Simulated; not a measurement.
Geometry relaxation, with input and output: RbCl (part 2 of 2)

Continued. System: RbCl (Fm-3m, 2 atoms in the cell). Method: DFT PBE, scalar-relativistic, plane waves, PAW, no spin polarisation; cutoff 420 eV, 6×6×6 k-mesh, Gaussian smearing of 0.02 eV. The structure derives from an entry of the Crystallography Open Database.

Geometry of the input (Å; fractional positions):
```
0.0000  3.2740  3.2740
3.2740  0.0000  3.2740
3.2740  3.2740  0.0000
Rb 0.0000  0.0000  0.0000
Cl 0.5000  0.5000  0.5000
```

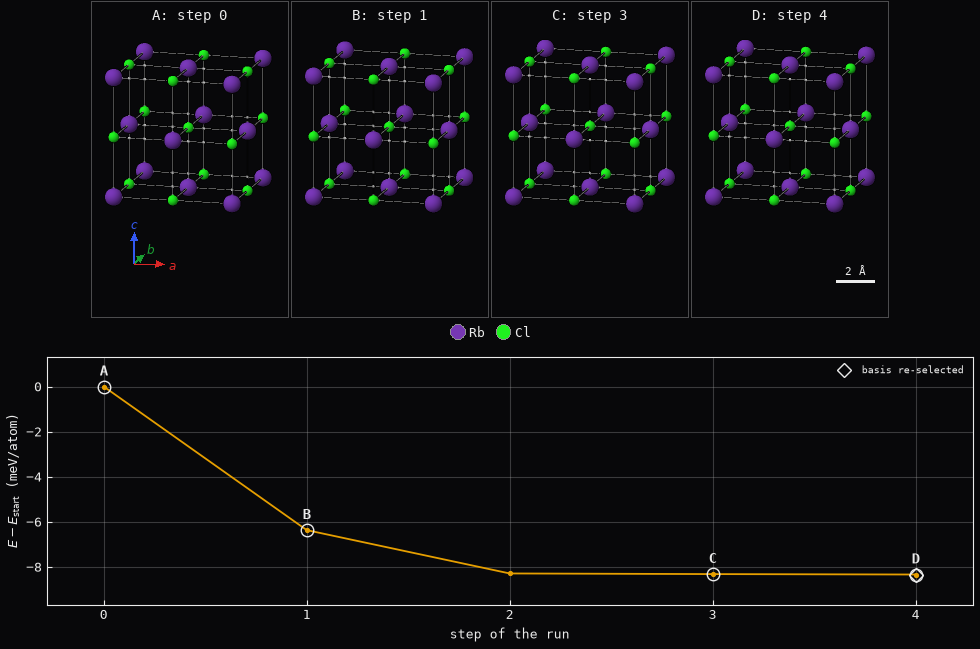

Frames of the relaxation (ball-and-stick view of the cell 4 times as large as that of the calculation, set on its symmetry axes, seen slightly off an axis) above the curves, on which the letters mark them (the first geometry is step 0 here and step 1 in the log).

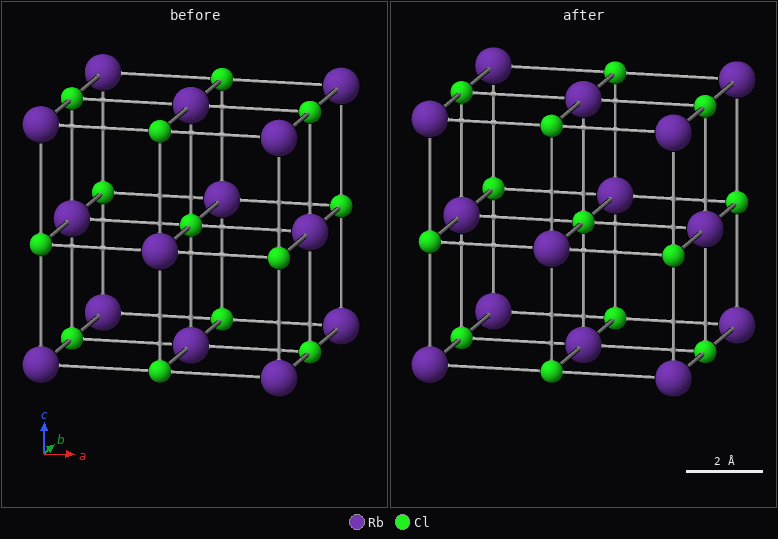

Before (left) and after (right) the relaxation, at one scale (ball-and-stick view of the cell 4 times as large as that of the calculation, set on its symmetry axes, seen slightly off an axis). Over 3 geometry steps the energy falls by 8.3 meV per atom. All forces vanish by symmetry, so only the cell relaxes. Pressure: 1.15 GPa at the start and 0.01 GPa at the end. The atoms keep their places relative to the cell (all moves are under 0.005 Å). The drawn cell changes as follows: a = b = c 6.548 → 6.698 Å (+2.3 %); the volume changes by +7.0 %. Among the contacts that change: Rb1–Cl2 3.274 → 3.349 Å. The space group stays Fm-3m (No. 225). A last SCF at the same geometry on a re-selected plane-wave basis shifts the energy by next to nothing (0.0 meV per atom). (Atoms are counted from 1 in the order of the input.)

```
basis re-selected at this cell: Δ(F+E_penalty+E_count) = -3.737e-5 eV, ΔP = +0.001 GPa vs the last step (what re-selecting the basis moved, of the pressure what is left beyond the Pulay correction that the steps carried, after the strain that the cell walked since its last selection, with what the two solves' SCF thresholds leave and, on support functions, any second-order correction that the steps lacked; it is no measure of the basis error at this ecutwfc). This SCF's stress stands 5.21e-3 GPa from its target on what of the cell is left free (relax.cell.stress_tol is 5.00e-2 GPa) and its largest allowed force component is 3.91e-30 eV/Å (relax.f_tol is 5.00e-3 eV/Å): within both
SCF converged after 5 iterations
Free energy (F): -4350.765099 eV
Harris-Foulkes:  -4350.765099 eV  (|F-HF|=3.64e-12)
Internal energy: -4350.765099 eV  (E = F + TS)
E sigma→0 (E₀):  -4350.765099 eV
Fermi energy:    3.081795 eV
--- Per-component energies (eV) ---
  E_band       = -112.059817
  E_kinetic    = 354.429505
  E_local      = -830.921892  (includes V_loc(G=0)·N_el)
  E_nonlocal   = 201.512466
  E_hartree    = 228.466772
  E_xc         = -238.685787
  E_vxc        = -260.148408  (∫ρ·V_xc dr)
  E_paw        = -3277.314866  (= ΣΔE_a)
  E_vpaw       = -33.865133  (= ΣTr[D̂ρ^β])
  E_aug_tail   = 0.000089  (compensation charges beyond the density's cutoff)
  E_ewald      = -788.251386
  E_smearing   = -0.000000  (= −TS)
  E_closure    = 0.000000  (closes the sum)
  Σ components = -4350.765099   (vs F -4350.765099, Δ=0.00e0)
--- Forces (eV/Å), atoms counted from 1 ---
  atom   1  Rb    -0.00000000     0.00000000     0.00000000
  atom   2  Cl     0.00000000    -0.00000000    -0.00000000
  max |Σ_I F_I| component: 7.43e-30 eV/Å
--- Stress (GPa, compression-positive) ---
        0.005213      -0.000000      -0.000000
       -0.000000       0.005213      -0.000000
       -0.000000      -0.000000       0.005213
  P = ⅓ Tr σ = 0.0052 GPa (0.052 kbar)
--- Band table (eV; the first three rows and the last of 16) ---
  k-point 0: bands = ["-23.3885", "-11.2876", "-7.4343", "-7.4343", "-7.4343", "0.6640", "0.6640", "0.6640", "5.4995", "8.6089", "8.6089", "8.6089"]
  k-point 1: bands = ["-23.3855", "-11.2995", "-7.4372", "-7.4372", "-7.4304", "0.4320", "0.5869", "0.5869", "6.0873", "8.4314", "8.9338", "8.9338"]
  k-point 2: bands = ["-23.3795", "-11.3232", "-7.4428", "-7.4428", "-7.4229", "0.0464", "0.4403", "0.4403", "7.3815", "8.3791", "9.8272", "9.8272"]
  k-point 15: bands = ["-23.3730", "-11.2641", "-7.6124", "-7.5487", "-7.4501", "0.3405", "0.3804", "0.4871", "7.5437", "9.0598", "9.2072", "10.2551"]
--- Relaxed structure (4 steps of the walk, 4 accepted, 1 SCFs on fresh bases) ---
  F+E_penalty+E_count = -4350.76509947 eV   max|allowed force component| = 3.911e-30 eV/Å   (the final SCF, on the basis selected at the relaxed cell)
  cell:  # Å, volume = 75.1319 Å³
    - [-3.3119918213821335e-34, 3.34912610137765, 3.34912610137765]
    - [3.34912610137765, -2.731076321042789e-34, 3.34912610137765]
    - [3.34912610137765, 3.34912610137765, -2.731076321042791e-34]
  atoms:
    - { symbol: Rb, position: [3.284394885819965e-34, -2.89222833228969e-34, -1.2255204797860736e-34] }
    - { symbol: Cl, position: [0.5, 0.5, 0.5] }
```

Trajectory as extended XYZ (Å, eV, eV/Å), 5 frames, from step=1 to step=5:
```
2
Lattice="0.0000 3.2740 3.2740 3.2740 0.0000 3.2740 3.2740 3.2740 0.0000" Properties=species:S:1:pos:R:3:forces:R:3 step=1 energy=-4350.74843 pressure_GPa=1.15
Rb    0.0000    0.0000    0.0000    0.0000   0.0000   0.0000
Cl    3.2740    3.2740    3.2740    0.0000   0.0000   0.0000
2
Lattice="0.0000 3.3120 3.3120 3.3120 0.0000 3.3120 3.3120 3.3120 0.0000" Properties=species:S:1:pos:R:3:forces:R:3 step=2 energy=-4350.76116 pressure_GPa=0.52
Rb    0.0000    0.0000    0.0000    0.0000   0.0000   0.0000
Cl    3.3120    3.3120    3.3120    0.0000   0.0000   0.0000
2
Lattice="0.0000 3.3448 3.3448 3.3448 0.0000 3.3448 3.3448 3.3448 0.0000" Properties=species:S:1:pos:R:3:forces:R:3 step=3 energy=-4350.76501 pressure_GPa=0.06
Rb    0.0000    0.0000    0.0000    0.0000   0.0000   0.0000
Cl    3.3448    3.3448    3.3448    0.0000   0.0000   0.0000
2
Lattice="0.0000 3.3491 3.3491 3.3491 0.0000 3.3491 3.3491 3.3491 0.0000" Properties=species:S:1:pos:R:3:forces:R:3 step=4 energy=-4350.76506 pressure_GPa=0.00
Rb    0.0000    0.0000    0.0000    0.0000   0.0000   0.0000
Cl    3.3491    3.3491    3.3491    0.0000   0.0000   0.0000
2
Lattice="0.0000 3.3491 3.3491 3.3491 0.0000 3.3491 3.3491 3.3491 0.0000" Properties=species:S:1:pos:R:3:forces:R:3 step=5 energy=-4350.76510 pressure_GPa=0.01
Rb    0.0000    0.0000    0.0000    0.0000   0.0000   0.0000
Cl    3.3491    3.3491    3.3491    0.0000   0.0000   0.0000
```

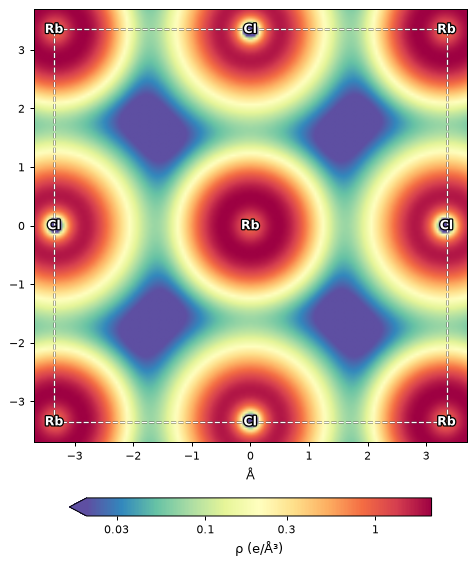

Valence electron density on the (001) plane of the conventional cell. Atoms in the plane: Rb and Cl. Rb–Cl (3.35 Å): ρ is about 0.07 e/Å³ halfway. Away from the nuclei the density in this plane falls to 0.01 e/Å³ at its lowest. The plotted fields are those of the smooth pseudo-waves, so they aren't physical inside the PAW spheres.

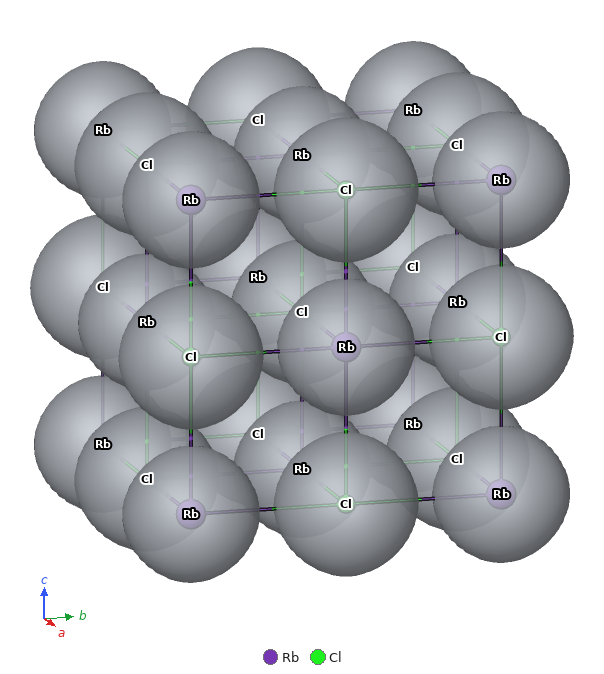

Isosurface of the valence electron density at 0.1 e/Å³ (grey), seen slightly off an axis. Sticks mark near contacts. The outline is the cell set on symmetry axes. At this value the density breaks into separate islands; it holds about 90 % of the electrons treated as valence (semicore included). It is pinched off along the Rb–Cl (3.35 Å) contacts. On the grid the lowest density along these lines, outside the cores, is 0.07 e/Å³ (Rb–Cl, 3.35 Å).

Results in brief:

- outcome: converged
- space group (tolerance 0.01 Å): Fm-3m (225)
- electrons treated: 16
- free energy: −4350.7651 eV
- Fermi energy: 3.082 eV
- gap on the k-point mesh: 4.84 eV
- pressure: 0.01 GPa
- final volume: 75.13 Å³
- largest force (length of the vector) at the end: under 0.001 eV/Å
- final cell: a = 4.736 Å, b = 4.736 Å, c = 4.736 Å, α = 60.00°, β = 60.00°, γ = 60.00°
- wall time: 2.7 s (CPU time 4.8 s)
- peak memory: 0.41 GiB
